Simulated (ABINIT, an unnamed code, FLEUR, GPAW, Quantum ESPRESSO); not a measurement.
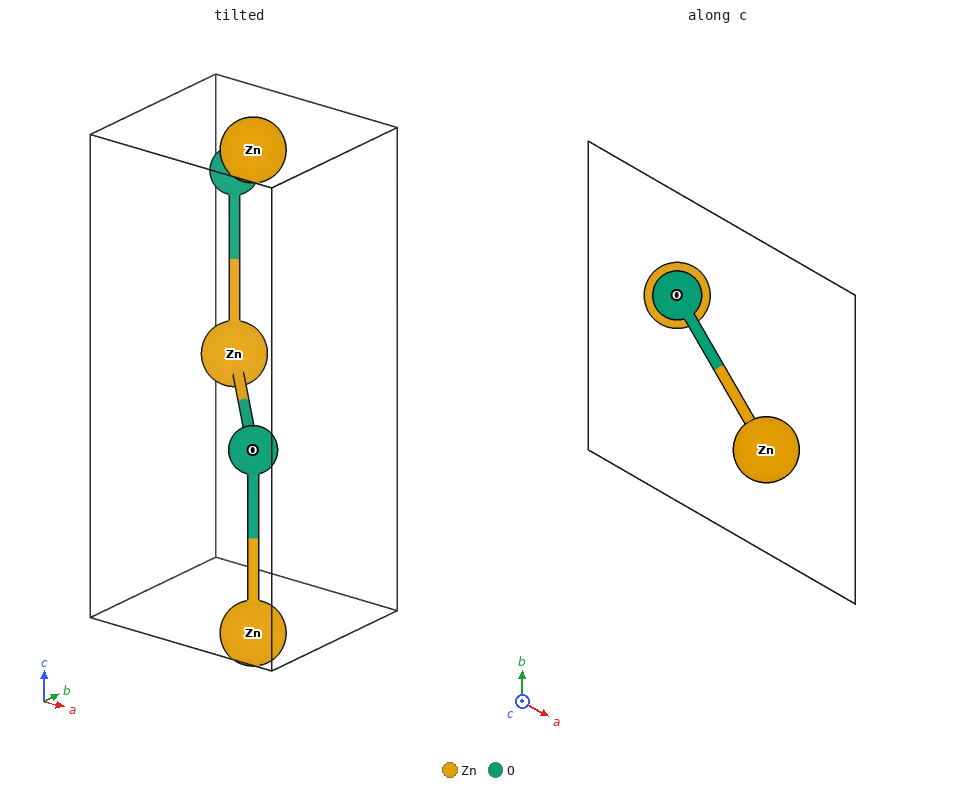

ZnO, wurtzite, space group P6₃mc (No. 186), a = 3.249 Å, b = 3.249 Å, c = 5.206 Å, α = 90.00°, β = 90.00°, γ = 120.00° (11.90 Å³/atom). The crystal in a ball-and-stick representation, seen slightly off an axis and along the c axis. One conventional unit cell is framed, with atoms on its boundary repeated. The cell is a measured structure from the Crystallography Open Database.

The cell was scaled uniformly, at fixed shape and fractional positions, in six programs or potential sets. Alike in all runs: functional PBE; k mesh 9 × 9 × 5 on the run's cell of 4 atoms; occupations fermi-dirac, width 0.05 eV; no spin polarisation; no spin-orbit coupling.

Energies from unnamed-code LAPW (all-electron):

| volume (Å³/atom) | E − E(lowest point) (meV/atom) |
| --- | --- |
| 11.186 | 49.83 |
| 11.424 | 29.89 |
| 11.662 | 15.46 |
| 11.900 | 6.00 |
| 12.138 | 0.99 |
| 12.376 | 0.00 |
| 12.614 | 2.63 |

Question: Fit a third-order Birch-Murnaghan equation of state to these points.

Answer: V0 = 12.32 Å³/atom, B0 = 129 GPa and B0′ = 4.4. V0 lies 3.5 % above the volume of the cell as given.

The same fit in all programs:

```tsv
program	V0 (Å³/atom)	B0 (GPa)	B0′
unnamed-code LAPW (all-electron)	12.32	129	4.4
Quantum ESPRESSO (SSSP 1.3 efficiency)	?	?	?
GPAW (PAW data 1.2.1)	12.35	130	4.3
ABINIT (JTH PAW PBE v2.0)	12.30	129	4.5
FLEUR (all-electron)	12.32	130	4.3
unnamed code (unnamed-code PAW soft_1)	12.33	129	4.5
```

Question: What does Quantum ESPRESSO (SSSP 1.3 efficiency) give?

Answer: V0 = 12.37 Å³/atom, B0 = 129 GPa and B0′ = 4.4. The other rows span 12.30 to 12.35 Å³/atom and 129 to 130 GPa.

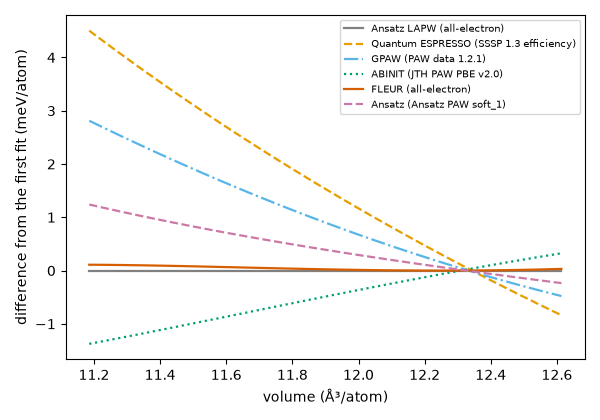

Each fitted curve, counted from its own minimum, less that of unnamed-code LAPW (all-electron). With one functional throughout, the spread comes from potentials, basis sets and numerical settings; B0′ is uncertain by a few tenths over so narrow a range.

Caveat: the cell was scaled at fixed shape and fractional positions, which overstates the stiffness of a crystal with free parameters, most of all of layers and chains.

Wall-clock times with 4 atoms in the input, where recorded: PBE equation of state in the unnamed code (2 runs), 20 s to 3.2 min each on 1 to 2 threads. Each time covers all that its run computed. The hosts were shared with other jobs. The unnamed code was a development build. The version of Quantum ESPRESSO was 7.5.
